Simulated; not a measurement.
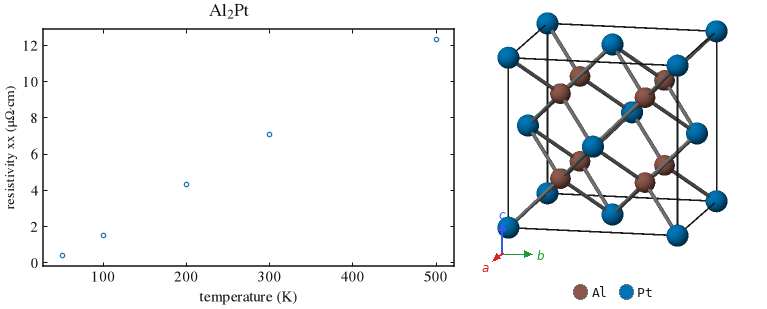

The picture above shows the resistivity xx against temperature for Al₂Pt, space group Fm-3m (No. 225). The conventional cell is drawn beside the plot.

Structure:
```
Al Pt
1.0
     0.00000    2.97212    2.97212
     2.97212    0.00000    2.97212
     2.97212    2.97212    0.00000
Al Pt
2 1
Direct
  0.25000 0.25000 0.25000
  0.75000 0.75000 0.75000
  0.00000 0.00000 0.00000
```

How it was computed, with an electronic-structure code: plane-wave density functional theory, PAW datasets, Methfessel-Paxton smearing 0.2 eV: resistivity and Hall coefficient from the Boltzmann equation with scattering by harmonic phonons alone, displaced supercell. Level: PBE, no spin polarisation.

| setting | value |
| --- | --- |
| PAW set | soft_2 |
| wave cutoff | 420 eV |
| k mesh | 10×10×10 |
| supercell | (2, 2, 2) |
| fine mesh | 20×20×20 |

The resistivity zz equals the resistivity xx.

From this curve and the settings, what does the calculation give for the Hall coefficient at the same points?

The Hall coefficient falls from 23.27 ×10⁻¹¹ m³/C at temperature 50 K to 13.17 ×10⁻¹¹ m³/C at 500 K.

```csv
temperature (K),Hall coefficient (×10⁻¹¹ m³/C)
50,23.27
100,18.51
200,14.26
300,13.48
500,13.17
```

Keep in mind: no spin-orbit coupling, which matters for these elements; not converged in the fine mesh; small supercell, couplings not converged in it.

Run time: the PBE phonon run behind this needed 1.7 min (wall time) on 8 threads of Arm Neoverse V1, with a peak memory of 2.8 GiB. The command was `dft run input.yaml --threads 8 --pin off --max-ram 15360MiB --backend cpu --events-out ev --progress --plain --runs-dir out`. The host was shared, and the program was a development build.
